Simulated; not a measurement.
**Ga16H2N16O: single-point calculation (part 2 of 2)**

Continued. System: Ga16H2N16O (slab, 35 atoms in the cell). Method: DFT PBE+D3(BJ), scalar-relativistic, plane waves, PAW, no spin polarisation; cutoff 420 eV, 3×3×1 k-mesh, Gaussian smearing of 0.05 eV. The structure derives from an entry of the Crystallography Open Database. It belongs to a series of runs on one base structure; here: the whole at its places in the relaxed adsorbed structure.

**Output, continued**
```
  k-point 0: bands = ["-22.3699", "-16.8249", "-16.3182", "-16.1839", "-16.0895", "-16.0659", "-15.7389", "-15.7292", "-15.7202", "-15.0153", "-14.9899", "-14.9703", "-14.9590", "-14.9099", "-14.8924", "-14.8682", "-14.8630", "-14.8408", "-14.7727", "-14.6912", "-14.6304", "-14.5853", "-14.4745", "-14.4369", "-14.4196", "-14.3401", "-14.3228", "-14.3067", "-14.3030", "-14.2941", "-14.2395", "-14.2038", "-14.1746", "-14.1501", "-14.1142", "-14.1111", "-14.0521", "-14.0275", "-13.9910", "-13.9305",
      "-13.9177", "-13.7151", "-13.7068", "-13.6567", "-13.4193", "-13.4066", "-13.3253", "-13.2774", "-13.2602", "-13.2259", "-13.1671", "-13.1582", "-13.1095", "-13.0904", "-13.0808", "-13.0580", "-13.0361", "-13.0340", "-13.0218", "-12.9543", "-12.9417", "-12.9307", "-12.8876", "-12.8417", "-12.8360", "-12.7608", "-12.7520", "-12.6663", "-12.6656", "-12.6651", "-12.6347", "-12.3454", "-12.3167", "-12.2599", "-12.0200", "-12.0064", "-11.9984", "-11.6648", "-11.6647", "-11.5577",
      "-11.5559", "-11.5523", "-11.5329", "-11.5310", "-11.5282", "-11.4252", "-11.4249", "-11.3769", "-11.3749", "-11.3723", "-10.9457", "-10.9286", "-10.9198", "-10.8065", "-10.1890", "-9.6515", "-9.6509", "-9.6503", "-8.1251", "-7.7493", "-7.3303", "-7.1438", "-7.0551", "-6.9838", "-6.8166", "-6.2263", "-5.7780", "-5.7706", "-5.7176", "-5.1376", "-4.4126", "-4.1904", "-4.1810", "-4.1594", "-3.8039", "-3.7473", "-3.6261", "-3.5698", "-3.3740", "-3.2739",
      "-2.6601", "-2.6433", "-2.6243", "-2.5577", "-2.5245", "-2.4955", "-2.4085", "-1.6884", "-1.6435", "-1.3819", "-1.3716", "-1.3703", "-1.3678", "-1.3560", "-1.3373", "-1.1980", "-1.1723", "-0.4054", "0.0229", "0.0234", "0.5147", "0.5152", "0.5161", "0.7857", "1.3295", "1.3314", "1.3340", "1.6909", "1.8398", "1.8398", "2.2617", "2.4972", "2.9360", "3.0881", "3.2684", "3.4240", "3.8372", "4.0380", "4.1504", "4.3352",
      "4.4323", "4.5550", "4.9877", "5.0561", "5.1315", "5.3367", "5.5736", "5.8015", "5.8743", "6.0071", "6.1516", "6.2301", "6.3958", "6.6542", "6.9000", "7.0183", "7.0691", "7.2399", "7.5432", "7.7480", "7.8299", "7.9369", "8.0128"]
  k-point 1: bands = ["-22.3696", "-16.6615", "-16.3174", "-16.1308", "-16.0839", "-16.0409", "-15.8133", "-15.7275", "-15.7144", "-15.0373", "-15.0054", "-14.9684", "-14.9547", "-14.9180", "-14.8988", "-14.8694", "-14.8314", "-14.7795", "-14.7223", "-14.6933", "-14.6574", "-14.5142", "-14.4942", "-14.4364", "-14.4208", "-14.3533", "-14.3105", "-14.3009", "-14.2827", "-14.2697", "-14.2396", "-14.2071", "-14.1807", "-14.1595", "-14.1312", "-14.1088", "-14.0804", "-14.0376", "-14.0112", "-13.9589",
      "-13.9463", "-13.8176", "-13.7293", "-13.5808", "-13.4923", "-13.4185", "-13.3940", "-13.3252", "-13.2616", "-13.2601", "-13.1988", "-13.1299", "-13.1155", "-13.1016", "-13.0855", "-13.0686", "-13.0492", "-13.0362", "-13.0215", "-12.9784", "-12.9354", "-12.9287", "-12.9172", "-12.8709", "-12.8668", "-12.8180", "-12.8040", "-12.6897", "-12.6770", "-12.6497", "-12.6492", "-12.5028", "-12.3052", "-12.2974", "-12.1463", "-11.9706", "-11.9667", "-11.6207", "-11.6109", "-11.5611",
      "-11.5602", "-11.5492", "-11.5326", "-11.5180", "-11.5172", "-11.4550", "-11.4251", "-11.4143", "-11.4118", "-11.4029", "-11.2841", "-10.9624", "-10.9517", "-10.6056", "-10.1882", "-10.0374", "-9.6086", "-9.6078", "-7.8530", "-7.0361", "-6.9044", "-6.6345", "-6.5807", "-6.4292", "-6.1450", "-5.7556", "-5.4626", "-5.4019", "-5.1693", "-5.0447", "-4.5727", "-4.4471", "-4.3703", "-4.0591", "-3.9908", "-3.9070", "-3.7249", "-3.6825", "-3.3685", "-3.3237",
      "-3.3092", "-3.1656", "-3.0316", "-2.8463", "-2.5656", "-2.5238", "-2.3776", "-2.3463", "-2.1918", "-2.1626", "-2.0810", "-2.0534", "-1.5611", "-1.4968", "-1.1993", "-1.1718", "-1.0996", "-1.0559", "-0.3683", "-0.3568", "-0.3523", "0.0779", "0.3654", "0.8154", "1.1417", "1.3124", "1.4402", "1.4416", "1.4731", "1.9114", "2.4734", "2.9618", "3.3105", "3.6609", "3.9998", "4.2641", "4.4880", "4.5559", "4.7342", "5.1061",
      "5.1783", "5.3386", "5.3798", "5.4526", "5.5585", "5.7479", "5.8776", "6.0889", "6.2135", "6.3325", "6.5041", "6.6407", "6.7035", "6.7701", "6.8383", "6.9356", "7.1040", "7.1292", "7.2080", "7.3573", "7.4985", "7.6989", "7.8305"]
  k-point 2: bands = ["-22.3696", "-16.6616", "-16.3149", "-16.1335", "-16.0850", "-16.0400", "-15.8144", "-15.7209", "-15.7196", "-15.0267", "-15.0106", "-14.9688", "-14.9568", "-14.9220", "-14.8969", "-14.8727", "-14.8264", "-14.7801", "-14.7221", "-14.6942", "-14.6586", "-14.5146", "-14.4926", "-14.4342", "-14.4226", "-14.3515", "-14.3136", "-14.2979", "-14.2895", "-14.2698", "-14.2311", "-14.2205", "-14.1789", "-14.1482", "-14.1270", "-14.1037", "-14.0776", "-14.0462", "-14.0241", "-13.9673",
      "-13.9380", "-13.8333", "-13.7046", "-13.5811", "-13.5000", "-13.4106", "-13.4004", "-13.3258", "-13.2677", "-13.2536", "-13.1951", "-13.1316", "-13.1138", "-13.1024", "-13.0850", "-13.0694", "-13.0474", "-13.0361", "-13.0206", "-12.9780", "-12.9374", "-12.9296", "-12.9164", "-12.8705", "-12.8673", "-12.8200", "-12.8064", "-12.6909", "-12.6775", "-12.6497", "-12.6492", "-12.4986", "-12.3033", "-12.2971", "-12.1477", "-11.9696", "-11.9679", "-11.6207", "-11.6109", "-11.5612",
      "-11.5601", "-11.5491", "-11.5327", "-11.5181", "-11.5172", "-11.4551", "-11.4249", "-11.4134", "-11.4127", "-11.4030", "-11.2842", "-10.9595", "-10.9545", "-10.6056", "-10.1891", "-10.0374", "-9.6085", "-9.6079", "-7.8597", "-7.0001", "-6.9026", "-6.6410", "-6.5944", "-6.4191", "-6.1423", "-5.7642", "-5.4515", "-5.3992", "-5.2387", "-5.0304", "-4.5805", "-4.4694", "-4.3248", "-4.0734", "-3.9731", "-3.9074", "-3.7138", "-3.6676", "-3.3719", "-3.3359",
      "-3.2946", "-3.1516", "-3.0394", "-2.8606", "-2.5445", "-2.5382", "-2.3912", "-2.3643", "-2.1860", "-2.1661", "-2.0923", "-2.0316", "-1.5388", "-1.5036", "-1.1908", "-1.1820", "-1.0997", "-1.0548", "-0.3683", "-0.3565", "-0.3523", "0.0602", "0.3656", "0.8154", "1.1426", "1.3125", "1.4401", "1.4414", "1.4731", "1.9282", "2.4685", "2.9663", "3.2519", "3.6921", "3.9868", "4.2556", "4.4958", "4.5839", "4.6521", "5.0799",
      "5.2010", "5.3213", "5.4260", "5.4771", "5.5529", "5.8319", "5.8861", "6.1852", "6.2371", "6.3611", "6.5040", "6.6097", "6.6976", "6.7495", "6.8407", "6.9318", "7.0760", "7.1483", "7.1709", "7.3479", "7.5087", "7.7025", "7.8252"]
  k-point 4: bands = ["-22.3697", "-16.6771", "-16.2838", "-16.1640", "-16.0721", "-16.0426", "-15.8103", "-15.7313", "-15.7134", "-15.0179", "-14.9918", "-14.9677", "-14.9567", "-14.9202", "-14.9013", "-14.8662", "-14.8544", "-14.7707", "-14.7231", "-14.7041", "-14.6608", "-14.5060", "-14.4885", "-14.4551", "-14.4091", "-14.3431", "-14.3178", "-14.2987", "-14.2886", "-14.2801", "-14.2316", "-14.2137", "-14.1786", "-14.1474", "-14.1206", "-14.0985", "-14.0759", "-14.0559", "-14.0256", "-13.9691",
      "-13.9340", "-13.8365", "-13.6955", "-13.5917", "-13.4883", "-13.4183", "-13.3917", "-13.3240", "-13.2755", "-13.2509", "-13.1880", "-13.1364", "-13.1113", "-13.0994", "-13.0942", "-13.0670", "-13.0457", "-13.0259", "-13.0217", "-12.9692", "-12.9571", "-12.9412", "-12.9274", "-12.8702", "-12.8644", "-12.8185", "-12.8066", "-12.6923", "-12.6781", "-12.6501", "-12.6489", "-12.4932", "-12.3127", "-12.2836", "-12.1475", "-11.9723", "-11.9650", "-11.6208", "-11.6108", "-11.5610",
      "-11.5602", "-11.5495", "-11.5325", "-11.5180", "-11.5172", "-11.4548", "-11.4255", "-11.4153", "-11.4108", "-11.4027", "-11.2841", "-10.9658", "-10.9482", "-10.6057", "-10.1823", "-10.0376", "-9.6083", "-9.6080", "-7.7589", "-7.3280", "-6.8021", "-6.6244", "-6.5237", "-6.3654", "-6.1762", "-5.7590", "-5.4453", "-5.3914", "-5.3037", "-4.9719", "-4.5807", "-4.4638", "-4.3362", "-4.0408", "-3.9797", "-3.9031", "-3.7010", "-3.6659", "-3.3740", "-3.3427",
      "-3.2576", "-3.1709", "-3.1322", "-2.8555", "-2.5604", "-2.5103", "-2.4140", "-2.3671", "-2.1825", "-2.1619", "-2.0861", "-2.0238", "-1.5355", "-1.5010", "-1.1857", "-1.1825", "-1.1024", "-1.0566", "-0.3657", "-0.3562", "-0.3546", "-0.0133", "0.3582", "0.8155", "1.1395", "1.3122", "1.4404", "1.4412", "1.4731", "1.8881", "2.5634", "3.0936", "3.3818", "3.7237", "4.0914", "4.1928", "4.4829", "4.6100", "4.7865", "5.0336",
      "5.1382", "5.2922", "5.3830", "5.4638", "5.5696", "5.6545", "6.0264", "6.0810", "6.1428", "6.4427", "6.4803", "6.6267", "6.7007", "6.7819", "6.8644", "6.9478", "7.0833", "7.1241", "7.2701", "7.3289", "7.4357", "7.7276", "7.7792"]
```

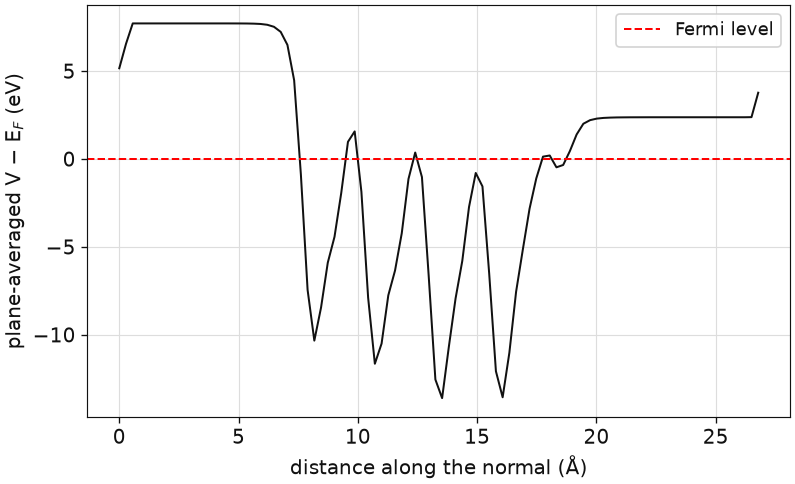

**Figure 1.** Plane average of the electrostatic potential energy of an electron across the cell, from the Fermi level. The vacuum level lies 2.37 eV above the Fermi level on the upper side and 7.71 eV on the lower.

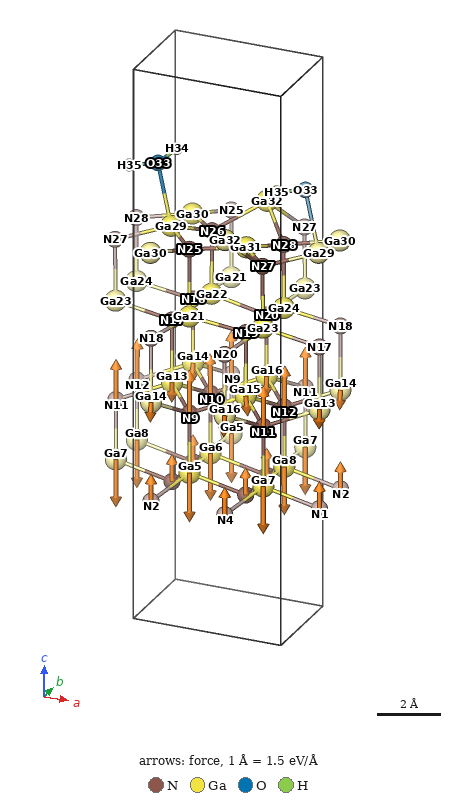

**Figure 2.** Forces on the atoms as orange arrows (ball-and-stick view of the cell of the calculation, with the vacuum cut short, seen slightly off an axis; neighbours outside the cell are drawn fainter; atoms are numbered from 1 in the order of the input); the smallest are left out. The largest act on Ga5 (2.45 eV/Å); Ga8 (2.40 eV/Å); Ga7 (2.37 eV/Å); Ga6 (2.36 eV/Å), among others. The geometry is not a stationary point of this energy.

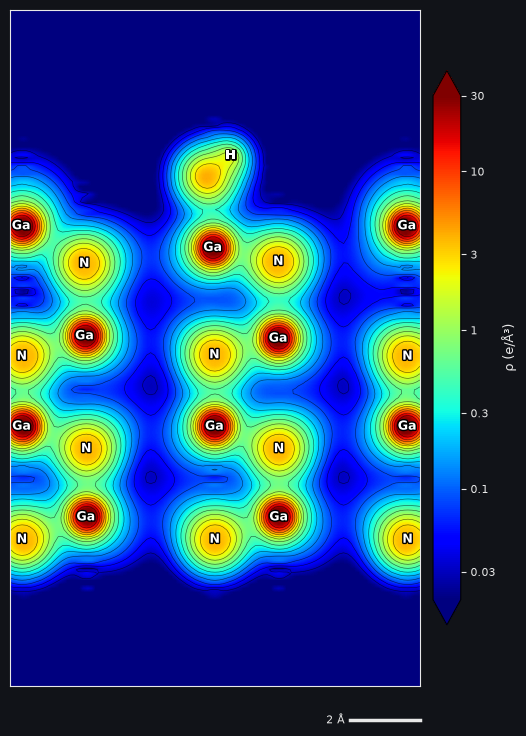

**Figure 3.** Valence pseudo-density on the (110) plane of the calculation cell, a cut from vacuum to vacuum. The section cuts through N, Ga and H sites. Ga–N (1.90 Å): ρ is about 0.82 e/Å³ halfway. Ga–N (1.95 Å): ρ is about 0.74 e/Å³ halfway. Ga–N (2.01 Å): ρ at the midpoint is about 0.64 e/Å³. The density dies away to nearly zero in the vacuum. In a PAW calculation such maps are meaningful between the atoms, not at the nuclei.

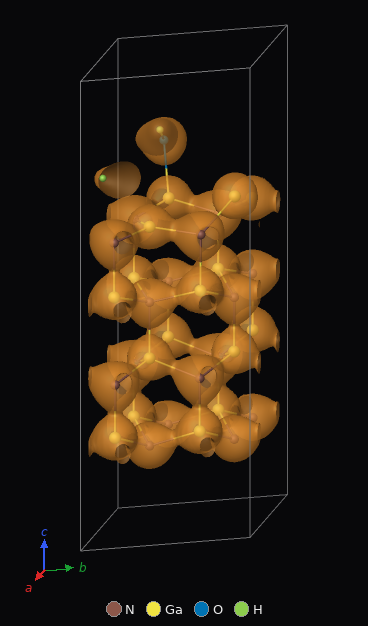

**Figure 4.** Isosurface of the valence pseudo-density at 0.6 e/Å³ (orange), seen slightly off an axis. Sticks mark near contacts. At this value the density is joined into sheets; it holds about 80 % of the electrons treated as valence (semicore included). It is pinched off along the Ga–O (2.10 Å) contacts. On the grid the lowest density along these lines, outside the cores, is 2.1 e/Å³ (O–H, 0.97 Å), 0.85 e/Å³ (Ga–N, 1.87 Å), 0.47 e/Å³ (Ga–O, 2.10 Å) and 1.8 e/Å³ (O–H, 1.03 Å).

Timing: the PBE+D3(BJ) single point behind this (35 atoms in its input) took 29 s of wall time on 4 threads of AMD EPYC 9R14 (Zen 4), with a peak memory of 3.3 GiB. The command was `dft run input.yaml --threads 4 --pin off --max-ram 12288MiB --backend cpu --events-out ev --progress --plain --runs-dir out`. The host was shared, so the time is rough. The program was a development build.
